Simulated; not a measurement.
## Run report: MoTe2, geometry relaxation (part 1 of 3)

MoTe2 (12 atoms in the cell), computed with DFT, PBE, plane waves, PAW.

The structure derives from a Materials Project entry. The run did not end well.

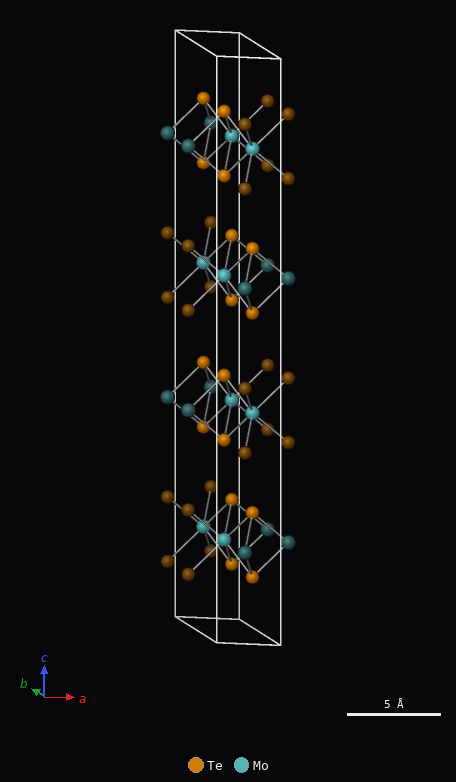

Figure 1. The input geometry (ball-and-stick view of the 1 × 2 repeat of the cell, with the vacuum cut short, seen slightly off an axis; neighbours outside the cell are drawn fainter). An atom can appear more than once, as a periodic image. Near neighbours in the periodic cell (some may lie outside the picture): Te has 3 Mo at 2.73 Å; Mo has 6 Te at 2.73 Å.

### Input file
```yaml
crystal:
  lattice:
    - [3.5613831954, 0.0, 0.0]
    - [-1.7806915977, 3.0842483198, 0.0]
    - [0.0, 0.0, 38.99026814]
  atoms:
    - { symbol: Te, position: [0.33333333, 0.66666667, 0.85991908] }
    - { symbol: Te, position: [0.33333333, 0.66666667, 0.23636933] }
    - { symbol: Te, position: [0.66666667, 0.33333333, 0.67177683] }
    - { symbol: Te, position: [0.66666667, 0.33333333, 0.04818191] }
    - { symbol: Te, position: [0.66666667, 0.33333333, 0.76363067] }
    - { symbol: Te, position: [0.66666667, 0.33333333, 0.14008092] }
    - { symbol: Te, position: [0.33333333, 0.66666667, 0.95181809] }
    - { symbol: Te, position: [0.33333333, 0.66666667, 0.32822317] }
    - { symbol: Mo, position: [0.33333333, 0.66666667, 0.717662] }
    - { symbol: Mo, position: [0.33333333, 0.66666667, 0.09414116] }
    - { symbol: Mo, position: [0.66666667, 0.33333333, 0.90585884] }
    - { symbol: Mo, position: [0.66666667, 0.33333333, 0.282338] }
basis:
  ecutwfc: "51.4 Ry"
kpoints:
  mp_grid: { grid: [18, 18, 1] }
hamiltonian:
  xc: pbe
scf:
  occupations: { method: gaussian, width: 0.02 }
output:
  forces: true
  eigenvalues: true
  stress: true
relax:
  adjacent_minimum: "off"
  f_tol: 0.005
  max_steps: 80
  cell: { stress_tol: 0.05 }
```

Hardware: 4 threads of Intel Xeon @ 2.50GHz (Skylake/Cascade Lake), 32 GiB of memory available, shared host.

Launch command:
```bash
dft run input.yaml --threads 4 --pin off --max-ram 10240MiB --backend cpu --events-out ev --progress --plain --runs-dir out
```

### Output
```
Engine: dft, x86_64-unknown-linux-gnu
Pseudopotentials: kind: paw
Pseudopotential: Te, paw, valence charge 16, recommended cutoff 420 eV (normal), Te.paw
Pseudopotential: Mo, paw, valence charge 14, recommended cutoff 420 eV (normal), Mo.paw
Functional definition: PBE
  parameter kappa = 0.804
  parameter beta = 0.06672455060314922
  exchange = pbe_x(kappa = kappa, mu = beta*pi^2/3)
  correlation = pbe_c(beta = beta)
Crystal: 12 atoms, lattice volume = 428.277 Å³
Basis set: ecut = 699.3326265218916 eV, 18091 PW (Γ), exchange–correlation on 64×64×720 points (8 copies of the dense FFT grid, shifted against one another)
Bands: 111, of which v1, the nominal top of the filled ones, is band 92 counted from 1 (91 counted from 0)
Symmetry: 12 space group operations
Space group: P-3m1 (ITA 164), of the structure as read, at distance tolerance 7.5e-5 Å
k-points: 37 of 324
Non-local potential: Te, projectors of the file, l = 0: 2, l = 1: 2, l = 2: 2, l = 3: 2
Non-local potential: Mo, projectors of the file, l = 0: 3, l = 1: 2, l = 2: 2, l = 3: 1
PAW form: soft (Blöchl's): semilocal exchange-correlation on the pseudo side does not see the compensation charge
PAW one-centre angular grid: Te, 590 points (default); XC on 64 Gauss nodes
PAW one-centre angular grid: Mo, 590 points (default); XC on 64 Gauss nodes
Initial density: superposition of atomic densities (neutral atoms: chi_scale 0, normalization atom), corrected by the library's trained network
Initial wavefunctions: pseudopotential atomic-orbital guess
Functional: x = pbe(κ = 0.804, μ = 0.2195149727645171), c = pbe(β = 0.06672455060314922)
SCF iter   1: F=—  HF=-75666.932095 eV  |F-HF|=—  |Δ(HF+E_count)|=         —  Δρ=3.85e-3  dr2=9.79e-2  ethr=1.77e-3  ⟨swp⟩=7.7  Hψ=16231  notcnv=0  defer=12
preconditioner: auto → Resta (q_TF=auto, 2.370 Å⁻¹)  ε∞=5.6  [insulator: Δε(μ)=0.934 eV  Ē_g=7.111 eV  σ=0.020 eV  W_gap=1.00  n_scr=118 (ndim 8)  ℏωp=15.2 eV  f_vac=0.275  D(μ)=0.00/eV (n_scr^D=0)  ε∞_Penn≈5.6  vacuum switching on, ρ_ref=3.7e-3 e/Å³]
SCF iter   2: F=—  HF=-75666.938317 eV  |F-HF|=—  |Δ(HF+E_count)|=   6.22e-3  Δρ=2.20e-3  dr2=1.74e-2  ethr=5.32e-5  ⟨swp⟩=2.8  Hψ=6428  notcnv=0  defer=430
SCF iter   3: F=—  HF=-75666.942425 eV  |F-HF|=—  |Δ(HF+E_count)|=   4.11e-3  Δρ=1.29e-3  dr2=4.11e-3  ethr=9.48e-6  ⟨swp⟩=2.2  Hψ=4871  notcnv=0  defer=430
SCF iter   4: F=—  HF=-75666.945186 eV  |F-HF|=—  |Δ(HF+E_count)|=   2.76e-3  Δρ=7.06e-4  dr2=3.98e-3  ethr=2.23e-6  ⟨swp⟩=2.1  Hψ=4871  notcnv=0  defer=430
SCF iter   5: F=—  HF=-75666.945416 eV  |F-HF|=—  |Δ(HF+E_count)|=   2.30e-4  Δρ=1.38e-4  dr2=1.20e-4  ethr=2.16e-6  ⟨swp⟩=2.0  Hψ=4464  notcnv=0  defer=430
SCF iter   6: F=—  HF=-75666.945466 eV  |F-HF|=—  |Δ(HF+E_count)|=   4.96e-5  Δρ=5.19e-5  dr2=2.84e-5  ethr=6.53e-8  ⟨swp⟩=2.0  Hψ=4987  notcnv=0  defer=430
SCF iter   7: F=—  HF=-75666.945698 eV  |F-HF|=—  |Δ(HF+E_count)|=   2.31e-4  Δρ=2.98e-5  dr2=1.24e-5  ethr=1.54e-8  ⟨swp⟩=2.0  Hψ=4985  notcnv=0  defer=430
SCF iter   8: F=—  HF=-75666.945697 eV  |F-HF|=—  |Δ(HF+E_count)|=   5.21e-7  Δρ=1.04e-5  dr2=1.12e-6  ethr=6.73e-9  ⟨swp⟩=2.0  Hψ=4713  notcnv=0  defer=430
SCF iter   9: F=—  HF=-75666.945697 eV  |F-HF|=—  |Δ(HF+E_count)|=   2.94e-7  Δρ=5.21e-6  dr2=5.58e-7  ethr=6.11e-10  ⟨swp⟩=2.4  Hψ=4942  notcnv=0  defer=430
iter 10 did not close the SCF: its close was put off until two iterations running show no level that it waits for move by more than its bar (scf_convergence_deferred on its scf_iter line)
SCF iter  10: F=-75666.945697 eV  HF=-75666.945697 eV  |F-HF|=6.66e-9  |Δ(HF+E_count)|=   6.61e-9  Δρ=2.45e-6  dr2=5.50e-8  ethr=5.43e-11  ⟨swp⟩=11.7  Hψ=19561  notcnv=0
iter 11 did not close the SCF: its close was put off until two iterations running show no level that it waits for move by more than its bar (scf_convergence_deferred on its scf_iter line)
SCF iter  11: F=-75666.945697 eV  HF=-75666.945697 eV  |F-HF|=7.87e-9  |Δ(HF+E_count)|=   1.98e-8  Δρ=8.53e-7  dr2=1.22e-8  ethr=2.99e-11  ⟨swp⟩=3.8  Hψ=11076  notcnv=0
SCF iter  12: F=-75666.945697 eV  HF=-75666.945697 eV  |F-HF|=1.75e-8  |Δ(HF+E_count)|=   2.01e-9  Δρ=1.01e-6  dr2=1.94e-8  ethr=6.65e-12  ⟨swp⟩=2.4  Hψ=11515  notcnv=0
SCF 1 converged in 12 iterations: F = -75666.945697 eV  dr2 = 1.94e-8
  greatest PAW one-centre occupation: 0.998 electrons in one spin orbital (limit 2), on the Mo atom at site 10 (counted from 0), in its partial waves of l = 0
relax step   1: F+E_penalty+E_count = -75666.94569729 eV  Δ(F+E_penalty+E_count) = +0.000e0 eV  max|allowed force component| = 2.155e-1 eV/Å  Δτ_max = 0.0000 Å  P = +0.597 GPa  Ω = 428.277 Å³  (12 SCF iters, dr2 threshold 1.00e-7 eV, accepted)
Crystal: 12 atoms, lattice volume = 426.177 Å³
Basis set: ecut = 699.3326265218916 eV, 17971 PW (Γ), exchange–correlation on 64×64×720 points (8 copies of the dense FFT grid, shifted against one another)
Initial density: handed on by an earlier stage of this run
Initial wavefunctions: those handed on with the density
iter 1 solved again at ethr=7.89e-5 eV; its pass at ethr=3.10e-3 eV (dr2=1.45e-1 eV) is discarded
SCF iter   1: F=—  HF=-75666.880640 eV  |F-HF|=—  |Δ(HF+E_count)|=         —  Δρ=5.35e-3  dr2=1.31e-1  ethr=7.89e-5  ⟨swp⟩=3.6  Hψ=19444  notcnv=0
preconditioner: auto → Resta (q_TF=auto, 2.372 Å⁻¹)  ε∞=5.7  [insulator: Δε(μ)=0.838 eV  Ē_g=7.029 eV  σ=0.020 eV  W_gap=1.00  n_scr=118 (ndim 8)  ℏωp=15.3 eV  f_vac=0.265  D(μ)=0.00/eV (n_scr^D=0)  ε∞_Penn≈5.7  vacuum switching on, ρ_ref=3.6e-3 e/Å³]
SCF iter   2: F=—  HF=-75666.864148 eV  |F-HF|=—  |Δ(HF+E_count)|=   1.65e-2  Δρ=2.90e-3  dr2=5.06e-2  ethr=7.11e-5  ⟨swp⟩=3.6  Hψ=5987  notcnv=0  defer=3
SCF iter   3: F=—  HF=-75666.860279 eV  |F-HF|=—  |Δ(HF+E_count)|=   3.87e-3  Δρ=1.91e-3  dr2=2.22e-2  ethr=2.75e-5  ⟨swp⟩=3.2  Hψ=6243  notcnv=0  defer=23
SCF iter   4: F=—  HF=-75666.857814 eV  |F-HF|=—  |Δ(HF+E_count)|=   2.47e-3  Δρ=3.82e-4  dr2=9.97e-4  ethr=1.21e-5  ⟨swp⟩=2.0  Hψ=5411  notcnv=0  defer=58
SCF iter   5: F=—  HF=-75666.857974 eV  |F-HF|=—  |Δ(HF+E_count)|=   1.60e-4  Δρ=1.53e-4  dr2=4.14e-4  ethr=5.42e-7  ⟨swp⟩=2.2  Hψ=5375  notcnv=0  defer=58
SCF iter   6: F=—  HF=-75666.857957 eV  |F-HF|=—  |Δ(HF+E_count)|=   1.70e-5  Δρ=6.20e-5  dr2=3.95e-5  ethr=2.25e-7  ⟨swp⟩=2.0  Hψ=4488  notcnv=0  defer=58
SCF iter   7: F=—  HF=-75666.857959 eV  |F-HF|=—  |Δ(HF+E_count)|=   2.18e-6  Δρ=4.91e-5  dr2=3.85e-5  ethr=2.15e-8  ⟨swp⟩=2.2  Hψ=5499  notcnv=0  defer=58
SCF iter   8: F=—  HF=-75666.857956 eV  |F-HF|=—  |Δ(HF+E_count)|=   2.91e-6  Δρ=1.89e-5  dr2=5.42e-6  ethr=2.09e-8  ⟨swp⟩=2.0  Hψ=4599  notcnv=0  defer=58
iter 9 did not close the SCF: its close was put off until two iterations running show no level that it waits for move by more than its bar (scf_convergence_deferred on its scf_iter line)
SCF iter   9: F=-75666.857955 eV  HF=-75666.857955 eV  |F-HF|=4.24e-7  |Δ(HF+E_count)|=   3.39e-7  Δρ=6.30e-6  dr2=7.07e-7  ethr=6.52e-10  ⟨swp⟩=7.2  Hψ=18585  notcnv=0
iter 10 did not close the SCF: its close was put off until two iterations running show no level that it waits for move by more than its bar (scf_convergence_deferred on its scf_iter line)
SCF iter  10: F=-75666.857955 eV  HF=-75666.857955 eV  |F-HF|=3.37e-7  |Δ(HF+E_count)|=   4.19e-9  Δρ=3.93e-6  dr2=4.00e-7  ethr=3.84e-10  ⟨swp⟩=2.8  Hψ=12773  notcnv=0
SCF iter  11: F=-75666.857955 eV  HF=-75666.857955 eV  |F-HF|=2.24e-9  |Δ(HF+E_count)|=   2.72e-8  Δρ=1.37e-6  dr2=1.65e-8  ethr=2.17e-10  ⟨swp⟩=2.5  Hψ=10000  notcnv=0
SCF 2 converged in 11 iterations: F = -75666.857955 eV  dr2 = 1.65e-8
relax step   2: F+E_penalty+E_count = -75666.85795545 eV  Δ(F+E_penalty+E_count) = +8.774e-2 eV  max|allowed force component| = 5.692e-1 eV/Å  Δτ_max = 0.1325 Å  P = -1.176 GPa  Ω = 426.177 Å³  energy of the carried Pulay correction = +4.108e-6 eV  (11 SCF iters, dr2 threshold 1.20e-6 eV, rejected (line search))
Crystal: 12 atoms, lattice volume = 431.711 Å³
Basis set: ecut = 699.3326265218916 eV, 18247 PW (Γ), exchange–correlation on 64×64×720 points (8 copies of the dense FFT grid, shifted against one another)
iter 1 solved again at ethr=2.53e-5 eV; its pass at ethr=3.10e-3 eV (dr2=4.65e-2 eV) is discarded
SCF iter   1: F=—  HF=-75666.971729 eV  |F-HF|=—  |Δ(HF+E_count)|=         —  Δρ=2.97e-3  dr2=4.83e-2  ethr=2.53e-5  ⟨swp⟩=3.2  Hψ=19488  notcnv=0  defer=1
preconditioner: auto → Resta (q_TF=auto, 2.367 Å⁻¹)  ε∞=5.6  [insulator: Δε(μ)=0.983 eV  Ē_g=7.064 eV  σ=0.020 eV  W_gap=1.00  n_scr=118 (ndim 8)  ℏωp=15.2 eV  f_vac=0.275  D(μ)=0.00/eV (n_scr^D=0)  ε∞_Penn≈5.6  vacuum switching on, ρ_ref=3.6e-3 e/Å³]
SCF iter   2: F=—  HF=-75666.965652 eV  |F-HF|=—  |Δ(HF+E_count)|=   6.08e-3  Δρ=1.59e-3  dr2=2.18e-2  ethr=2.53e-5  ⟨swp⟩=3.0  Hψ=5977  notcnv=0
SCF iter   3: F=—  HF=-75666.963597 eV  |F-HF|=—  |Δ(HF+E_count)|=   2.05e-3  Δρ=9.83e-4  dr2=4.17e-3  ethr=1.18e-5  ⟨swp⟩=2.4  Hψ=5381  notcnv=0
SCF iter   4: F=—  HF=-75666.963093 eV  |F-HF|=—  |Δ(HF+E_count)|=   5.04e-4  Δρ=4.02e-4  dr2=8.19e-4  ethr=2.27e-6  ⟨swp⟩=1.7  Hψ=4287  notcnv=0
SCF iter   5: F=—  HF=-75666.962985 eV  |F-HF|=—  |Δ(HF+E_count)|=   1.09e-4  Δρ=8.83e-5  dr2=1.04e-4  ethr=4.45e-7  ⟨swp⟩=2.0  Hψ=5235  notcnv=0
SCF iter   6: F=—  HF=-75666.962973 eV  |F-HF|=—  |Δ(HF+E_count)|=   1.19e-5  Δρ=3.00e-5  dr2=1.26e-5  ethr=5.68e-8  ⟨swp⟩=2.0  Hψ=5088  notcnv=0
SCF iter   7: F=—  HF=-75666.963204 eV  |F-HF|=—  |Δ(HF+E_count)|=   2.31e-4  Δρ=2.37e-5  dr2=7.98e-6  ethr=6.82e-9  ⟨swp⟩=2.0  Hψ=5391  notcnv=0
SCF iter   8: F=—  HF=-75666.963203 eV  |F-HF|=—  |Δ(HF+E_count)|=   6.03e-7  Δρ=1.06e-5  dr2=1.82e-6  ethr=4.34e-9  ⟨swp⟩=2.0  Hψ=4657  notcnv=0
SCF iter   9: F=—  HF=-75666.963203 eV  |F-HF|=—  |Δ(HF+E_count)|=   1.30e-7  Δρ=2.93e-6  dr2=9.22e-8  ethr=9.89e-10  ⟨swp⟩=2.0  Hψ=4791  notcnv=0
SCF iter  10: F=—  HF=-75666.963203 eV  |F-HF|=—  |Δ(HF+E_count)|=   2.37e-9  Δρ=1.05e-6  dr2=1.63e-8  ethr=5.01e-11  ⟨swp⟩=2.0  Hψ=5348  notcnv=0
SCF iter  11: F=—  HF=-75666.963203 eV  |F-HF|=—  |Δ(HF+E_count)|=  8.59e-10  Δρ=8.47e-7  dr2=1.58e-8  ethr=8.86e-12  ⟨swp⟩=2.0  Hψ=5298  notcnv=0
SCF iter  12: F=—  HF=-75666.963203 eV  |F-HF|=—  |Δ(HF+E_count)|=   1.43e-9  Δρ=1.92e-7  dr2=2.67e-10  ethr=8.60e-12  ⟨swp⟩=2.0  Hψ=4472  notcnv=0
SCF iter  13: F=-75666.963203 eV  HF=-75666.963203 eV  |F-HF|=2.91e-11  |Δ(HF+E_count)|=  8.73e-11  Δρ=5.71e-8  dr2=3.78e-11  ethr=1.00e-12  ⟨swp⟩=7.2  Hψ=16471  notcnv=0
SCF 3 converged in 13 iterations: F = -75666.963203 eV  dr2 = 3.78e-11
relax step   3: F+E_penalty+E_count = -75666.96320296 eV  Δ(F+E_penalty+E_count) = -1.751e-2 eV  max|allowed force component| = 2.360e-2 eV/Å  Δτ_max = 0.0643 Å  P = -0.038 GPa  Ω = 431.711 Å³  energy of the carried Pulay correction = -6.678e-6 eV  (13 SCF iters, accepted)
Crystal: 12 atoms, lattice volume = 433.678 Å³
Basis set: ecut = 699.3326265218916 eV, 18357 PW (Γ), exchange–correlation on 64×64×720 points (8 copies of the dense FFT grid, shifted against one another)
iter 1 solved again at ethr=1.31e-5 eV; its pass at ethr=3.10e-3 eV (dr2=2.40e-2 eV) is discarded
SCF iter   1: F=—  HF=-75666.969712 eV  |F-HF|=—  |Δ(HF+E_count)|=         —  Δρ=2.53e-3  dr2=2.45e-2  ethr=1.31e-5  ⟨swp⟩=2.9  Hψ=18204  notcnv=0  defer=1
preconditioner: auto → Resta (q_TF=auto, 2.365 Å⁻¹)  ε∞=5.6  [insulator: Δε(μ)=1.000 eV  Ē_g=7.078 eV  σ=0.020 eV  W_gap=1.00  n_scr=118 (ndim 8)  ℏωp=15.1 eV  f_vac=0.280  D(μ)=0.00/eV (n_scr^D=0)  ε∞_Penn≈5.6  vacuum switching on, ρ_ref=3.6e-3 e/Å³]
SCF iter   2: F=—  HF=-75666.966221 eV  |F-HF|=—  |Δ(HF+E_count)|=   3.49e-3  Δρ=1.38e-3  dr2=6.29e-3  ethr=1.31e-5  ⟨swp⟩=3.3  Hψ=4945  notcnv=0  defer=3
SCF iter   3: F=—  HF=-75666.965712 eV  |F-HF|=—  |Δ(HF+E_count)|=   5.08e-4  Δρ=6.13e-4  dr2=3.99e-3  ethr=3.42e-6  ⟨swp⟩=2.7  Hψ=6640  notcnv=0  defer=19
SCF iter   4: F=—  HF=-75666.965433 eV  |F-HF|=—  |Δ(HF+E_count)|=   2.79e-4  Δρ=1.77e-4  dr2=2.89e-4  ethr=2.17e-6  ⟨swp⟩=2.0  Hψ=4428  notcnv=0  defer=19
SCF iter   5: F=—  HF=-75666.965424 eV  |F-HF|=—  |Δ(HF+E_count)|=   9.15e-6  Δρ=9.22e-5  dr2=1.25e-4  ethr=1.57e-7  ⟨swp⟩=2.1  Hψ=5082  notcnv=0  defer=19
SCF iter   6: F=—  HF=-75666.965414 eV  |F-HF|=—  |Δ(HF+E_count)|=   9.73e-6  Δρ=3.39e-5  dr2=1.36e-5  ethr=6.79e-8  ⟨swp⟩=1.9  Hψ=4401  notcnv=0  defer=19
SCF iter   7: F=—  HF=-75666.965652 eV  |F-HF|=—  |Δ(HF+E_count)|=   2.37e-4  Δρ=1.02e-5  dr2=1.72e-6  ethr=7.40e-9  ⟨swp⟩=2.0  Hψ=5144  notcnv=0  defer=19
SCF iter   8: F=—  HF=-75666.965652 eV  |F-HF|=—  |Δ(HF+E_count)|=   2.57e-7  Δρ=3.98e-6  dr2=7.32e-7  ethr=9.35e-10  ⟨swp⟩=2.0  Hψ=5252  notcnv=0  defer=19
iter 9 did not close the SCF: its close was put off until two iterations running show no level that it waits for move by more than its bar (scf_convergence_deferred on its scf_iter line)
SCF iter   9: F=-75666.965652 eV  HF=-75666.965652 eV  |F-HF|=4.12e-9  |Δ(HF+E_count)|=   3.58e-9  Δρ=1.57e-6  dr2=2.52e-8  ethr=1.89e-11  ⟨swp⟩=6.8  Hψ=18347  notcnv=0
iter 10 did not close the SCF: its close was put off until two iterations running show no level that it waits for move by more than its bar (scf_convergence_deferred on its scf_iter line)
SCF iter  10: F=-75666.965652 eV  HF=-75666.965652 eV  |F-HF|=1.51e-9  |Δ(HF+E_count)|=   1.55e-8  Δρ=7.74e-7  dr2=5.85e-9  ethr=1.37e-11  ⟨swp⟩=2.4  Hψ=12897  notcnv=0
SCF iter  11: F=-75666.965652 eV  HF=-75666.965652 eV  |F-HF|=1.54e-8  |Δ(HF+E_count)|=   3.52e-9  Δρ=1.09e-6  dr2=1.71e-8  ethr=3.18e-12  ⟨swp⟩=2.0  Hψ=11814  notcnv=0
SCF 4 converged in 11 iterations: F = -75666.965652 eV  dr2 = 1.71e-8
relax step   4: F+E_penalty+E_count = -75666.96565181 eV  Δ(F+E_penalty+E_count) = -2.449e-3 eV  max|allowed force component| = 1.832e-2 eV/Å  Δτ_max = 0.0537 Å  P = -0.017 GPa  Ω = 433.678 Å³  energy of the carried Pulay correction = -1.048e-5 eV  (11 SCF iters, dr2 threshold 3.48e-8 eV, accepted)
Crystal: 12 atoms, lattice volume = 436.966 Å³
Basis set: ecut = 699.3326265218916 eV, 18455 PW (Γ), exchange–correlation on 64×64×720 points (8 copies of the dense FFT grid, shifted against one another)
iter 1 solved again at ethr=2.37e-5 eV; its pass at ethr=3.10e-3 eV (dr2=4.36e-2 eV) is discarded
SCF iter   1: F=—  HF=-75666.974970 eV  |F-HF|=—  |Δ(HF+E_count)|=         —  Δρ=3.40e-3  dr2=4.47e-2  ethr=2.37e-5  ⟨swp⟩=3.2  Hψ=18296  notcnv=0  defer=1
preconditioner: auto → Resta (q_TF=auto, 2.362 Å⁻¹)  ε∞=5.5  [insulator: Δε(μ)=1.023 eV  Ē_g=7.076 eV  σ=0.020 eV  W_gap=1.00  n_scr=118 (ndim 8)  ℏωp=15.1 eV  f_vac=0.290  D(μ)=0.00/eV (n_scr^D=0)  ε∞_Penn≈5.5  vacuum switching on, ρ_ref=3.6e-3 e/Å³]
SCF iter   2: F=—  HF=-75666.968510 eV  |F-HF|=—  |Δ(HF+E_count)|=   6.46e-3  Δρ=1.84e-3  dr2=1.11e-2  ethr=2.37e-5  ⟨swp⟩=3.5  Hψ=5417  notcnv=0  defer=6
SCF iter   3: F=—  HF=-75666.967353 eV  |F-HF|=—  |Δ(HF+E_count)|=   1.16e-3  Δρ=8.36e-4  dr2=6.31e-3  ethr=6.05e-6  ⟨swp⟩=3.3  Hψ=6399  notcnv=0  defer=7
SCF iter   4: F=—  HF=-75666.966938 eV  |F-HF|=—  |Δ(HF+E_count)|=   4.15e-4  Δρ=2.48e-4  dr2=6.83e-4  ethr=3.43e-6  ⟨swp⟩=2.0  Hψ=4501  notcnv=0  defer=6
SCF iter   5: F=—  HF=-75666.966896 eV  |F-HF|=—  |Δ(HF+E_count)|=   4.18e-5  Δρ=1.14e-4  dr2=1.83e-4  ethr=3.71e-7  ⟨swp⟩=2.1  Hψ=5089  notcnv=0  defer=6
SCF iter   6: F=—  HF=-75666.966890 eV  |F-HF|=—  |Δ(HF+E_count)|=   6.32e-6  Δρ=3.62e-5  dr2=1.26e-5  ethr=9.94e-8  ⟨swp⟩=2.0  Hψ=4854  notcnv=0  defer=6
SCF iter   7: F=—  HF=-75666.967124 eV  |F-HF|=—  |Δ(HF+E_count)|=   2.34e-4  Δρ=1.25e-5  dr2=2.34e-6  ethr=6.82e-9  ⟨swp⟩=2.0  Hψ=5337  notcnv=0  defer=6
SCF iter   8: F=—  HF=-75666.967124 eV  |F-HF|=—  |Δ(HF+E_count)|=   4.91e-7  Δρ=4.81e-6  dr2=8.08e-7  ethr=1.27e-9  ⟨swp⟩=2.0  Hψ=5203  notcnv=0  defer=6
SCF iter   9: F=—  HF=-75666.967124 eV  |F-HF|=—  |Δ(HF+E_count)|=   2.49e-8  Δρ=2.39e-6  dr2=8.14e-8  ethr=4.39e-10  ⟨swp⟩=2.0  Hψ=4890  notcnv=0  defer=6
SCF iter  10: F=—  HF=-75666.967124 eV  |F-HF|=—  |Δ(HF+E_count)|=   2.96e-8  Δρ=1.64e-6  dr2=3.44e-8  ethr=1.14e-11  ⟨swp⟩=8.3  Hψ=17230  notcnv=0
iter 11 did not close the SCF: its close was put off until two iterations running show no level that it waits for move by more than its bar (scf_convergence_deferred on its scf_iter line)
SCF iter  11: F=-75666.967124 eV  HF=-75666.967124 eV  |F-HF|=5.85e-9  |Δ(HF+E_count)|=  4.07e-10  Δρ=8.12e-7  dr2=9.60e-9  ethr=1.14e-11  ⟨swp⟩=4.4  Hψ=11853  notcnv=0
SCF iter  12: F=-75666.967124 eV  HF=-75666.967124 eV  |F-HF|=1.98e-9  |Δ(HF+E_count)|=   1.31e-9  Δρ=4.14e-7  dr2=2.99e-9  ethr=5.22e-12  ⟨swp⟩=2.1  Hψ=10281  notcnv=0
SCF 5 converged in 12 iterations: F = -75666.967124 eV  dr2 = 2.99e-9
relax step   5: F+E_penalty+E_count = -75666.96712414 eV  Δ(F+E_penalty+E_count) = -1.472e-3 eV  max|allowed force component| = 9.847e-4 eV/Å  Δτ_max = 0.0717 Å  P = +0.001 GPa  Ω = 436.966 Å³  energy of the carried Pulay correction = -1.679e-5 eV  (12 SCF iters, dr2 threshold 2.10e-8 eV, accepted)
```
